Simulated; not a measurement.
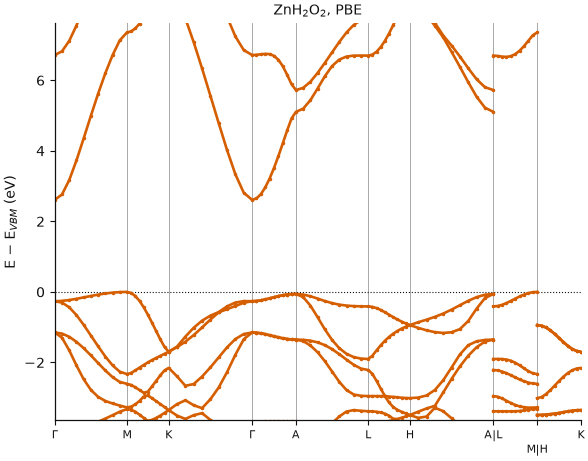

Band structure. Energies are counted from the top of the valence band.

**What lattice type does the k path imply?**

A hexagonal (primitive) lattice: the path Γ–M–K–Γ–A–L–H–A|L–M|H–K runs through the special points of its Brillouin zone.

System: ZnH$_{2}$O$_{2}$, space group P-3m1 (No. 164), 5 atoms in the cell, relaxed with r2SCAN+rVV10.

```
Zn H O
1.0
     3.17445    0.00000    0.00000
    -1.58723    2.74916    0.00000
     0.00000    0.00000    4.52439
Zn H O
1 2 2
Direct
  0.00000 0.00000 0.00000
  0.66667 0.33333 0.55857
  0.33333 0.66667 0.44143
  0.66667 0.33333 0.77179
  0.33333 0.66667 0.22821
```

Level of theory: PBE, built-in PAW set, no spin polarisation, no spin-orbit coupling, 12×12×6 k mesh, 420 eV cutoff, Fermi-Dirac smearing of 0.02 eV.

**Metal, semiconductor or insulator, and what is the gap?**

The material is gapped. The gap along this path is 2.61 eV and indirect, from the valence-band top at M to the conduction-band bottom at Γ; the smallest direct gap is 2.87 eV, at Γ. At A the top valence band lies only 0.06 eV lower.

**What are the direct gaps at M, L and Γ?**

The direct gaps are 7.36 eV at M, 7.11 eV at L and 2.87 eV at Γ.

**How many bands meet at the valence-band top?**

The top valence level at M is a single band, not degenerate (spin aside).

LDA, GGA and most meta-GGA functionals understate gaps. The cell is at 7 GPa in this functional. The cell comes from a database of computed structures, and whether it is the stable form of this composition wasn't checked.

The PBE band structure behind this (5 atoms in its input) took 2.1 s (wall time) on 4 threads of Arm Neoverse V1, with a peak memory of 0.36 GiB. Launch command: `dft run input.yaml --threads 4 --pin off --max-ram 5529MiB --backend cpu --events-out ev --progress --plain --runs-dir out`. The host was shared, so the time is rough. The program was a development build.
